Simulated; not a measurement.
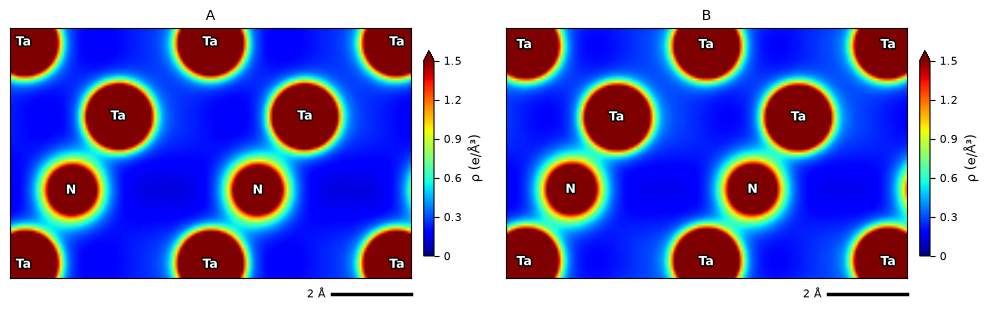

Ta2N. The valence charge density (pseudo) of two cells that differ in size, on the (110) plane of each (indices in the axes of the calculation cell), at one length scale and on one colour scale; one has 13.2 and the other 14.2 Å³ an atom.

Level of theory: DFT PBEsol, scalar-relativistic, plane waves, PAW.

### Which panel shows the smaller cell, and what does the compression change?

Panel B is the smaller cell, by 7 % in volume. From the larger cell to the smaller, the shortest Ta–Ta contact goes from 2.97 to 2.90 Å, and the density at its midpoint from 0.29 to 0.31 e/Å³; Ta–N goes from 2.22 to 2.16 Å, and the density at its midpoint from 0.55 to 0.62 e/Å³; the pressure goes from −18 to 1.3 GPa.

Of two timed runs behind this (PBEsol single point; inputs of 3 atoms), the shorter took 4.6 s of wall time and the longer 5.5 s, on 2 threads of Intel Xeon 6975P-C (Granite Rapids). The hosts were shared with other jobs. The program was a development build.
